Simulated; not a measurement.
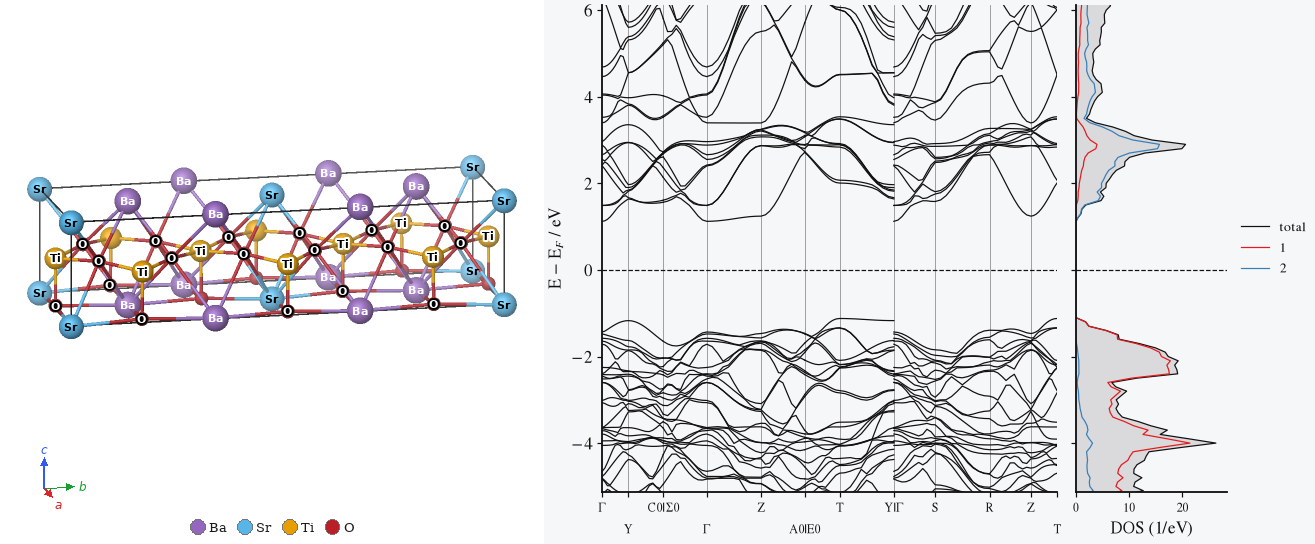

Band structure and density of states, beside the structure. Energies are counted from the Fermi level. The partial curves are projected on Löwdin-orthogonalised atomic shells.

The material is Ba2SrTi3O9, space group Cmm2 (No. 35), 15 atoms in the cell.

DFT r2SCAN, scalar-relativistic, plane waves, PAW, no spin polarisation, 6×6×8 k mesh, 500 eV cutoff, Gaussian smearing of 0.02 eV.

The numbered curves are projections. Which is which? The candidates: O 2p, Ti 3d.

Answer. 1 is O 2p; 2 is Ti 3d.

Metal, semiconductor or insulator, and what is the gap?

Answer. The bands leave a gap. The gap along this path is 2.24 eV and indirect, from the valence-band top at T to the conduction-band bottom at Γ; the smallest direct gap is 2.54 eV, between Γ and Y.

The r2SCAN single point behind this (15 atoms in its input) took 8 min on 4 threads of Intel Xeon at 2.5 GHz (Skylake/Cascade Lake), with a peak memory of 3.2 GiB. The host was shared with other jobs. The program was a development build.
